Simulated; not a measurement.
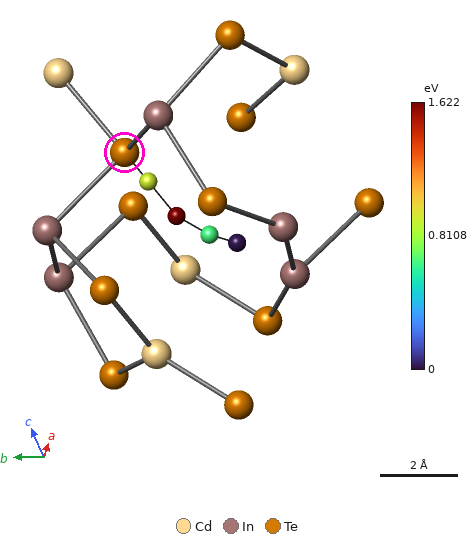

NEB run on a defect cell of composition Cd₂In₄Te₇ with a Te vacancy (13 atoms in the cell). Images are numbered from 0 (start) to 4 (end). The start is drawn whole; smaller spheres mark the moving atoms (Te) in the later images, joined by lines and coloured by the energy of the image relative to the start. Style: ball-and-stick. Shown: the atoms within 5.5 Å of the middle of the path, from a free direction. The moving atom is ringed, with any periodic copies. Bonds to atoms that aren't drawn are left out.

Method: DFT, PAW plane waves, PBE.

Input file:
```yaml
crystal:
  lattice:
    - [0.0, 6.191049, 2.5e-07]
    - [6.191049, 0.0, 2.5e-07]
    - [6.1910495, 6.1910495, -12.3731175]
  atoms:
    - { symbol: Cd, position: [0.00195196, 0.00093639, -0.0003622] }
    - { symbol: In, position: [0.50038044, 0.50356829, 0.00109584] }
    - { symbol: In, position: [0.74256269, 0.25198325, 0.25161032] }
    - { symbol: Te, position: [0.37241142, 0.39051807, 0.36739494] }
    - { symbol: Te, position: [0.61156111, 0.10881337, 0.13003083] }
    - { symbol: Te, position: [0.8860858, 0.87458233, 0.37131868] }
    - { symbol: Cd, position: [0.00419412, -0.0004913, 0.50078398] }
    - { symbol: In, position: [0.50424915, 0.49657651, 0.50079648] }
    - { symbol: In, position: [0.74658712, 0.24958249, 0.74982258] }
    - { symbol: Te, position: [0.36908373, 0.39324345, 0.8716598] }
    - { symbol: Te, position: [0.60962766, 0.11042203, 0.63112412] }
    - { symbol: Te, position: [0.89116859, 0.86906163, 0.87003599] }
    - { symbol: Te, position: [0.13162642, 0.62888812, 0.63158755] }
kpoints:
  mp_grid: { grid: [3, 3, 1] }
magnetization:
  spin_polarized: false
scf:
  occupations: { method: gaussian, width: 0.1 }
hamiltonian:
  pseudopotentials: { kind: paw }
  xc: pbe
basis:
  ecutwfc: 420
neb:
  images: 3
  relax_end_points: true
  climbing: true
  f_tol: 0.05
  max_iterations: 40
  order_check: false
  final_atoms:
    - { symbol: Cd, position: [0.00195196, 0.00093639, -0.0003622] }
    - { symbol: In, position: [0.50038044, 0.50356829, 0.00109584] }
    - { symbol: In, position: [0.74256269, 0.25198325, 0.25161032] }
    - { symbol: Te, position: [0.37241142, 0.39051807, 0.36739494] }
    - { symbol: Te, position: [0.61156111, 0.10881337, 0.13003083] }
    - { symbol: Te, position: [1.13371948, 0.6315371, 0.12996069] }
    - { symbol: Cd, position: [0.00419412, -0.0004913, 0.50078398] }
    - { symbol: In, position: [0.50424915, 0.49657651, 0.50079648] }
    - { symbol: In, position: [0.74658712, 0.24958249, 0.74982258] }
    - { symbol: Te, position: [0.36908373, 0.39324345, 0.8716598] }
    - { symbol: Te, position: [0.60962766, 0.11042203, 0.63112412] }
    - { symbol: Te, position: [0.89116859, 0.86906163, 0.87003599] }
    - { symbol: Te, position: [0.13162642, 0.62888812, 0.63158755] }
```

Command:
```bash
dft run input.yaml --threads 4 --pin off --max-ram 8192MiB --backend cpu --events-out ev --progress --plain --runs-dir out
```

### Describe the path and its energy.

It is a vacancy jump: a nearby atom moves into the empty site and leaves its own site empty. A Te atom travels furthest, 3.76 Å from end to end, roughly along [1 −1 −1], on a path that bends up to 0.44 Å away from the straight line. At the highest image its nearest neighbour (Cd) is 3.03 Å away, against 2.80 Å at the start, and the surrounding atoms stand up to 0.48 Å off the mean of their end positions. The energy climbs by 1.62 eV to image 2 and then falls by 1.60 eV, so the end point sits at +0.02 eV. The band converged in 13 iterations. The largest component of the band force went from 0.99 to 0.029 eV/Å. The climbing image converged on the top of the path. Its curvatures weren't checked.

Limits of the set-up: the periodic images lie only 6.2 Å apart, so the values are limited by the cell's size.

Cost: the run behind this (13 atoms in its input) needed 9.8 min on 4 threads of Arm Neoverse V1, with a peak memory of 2.4 GiB. The host was shared with other jobs. The program was a development build.
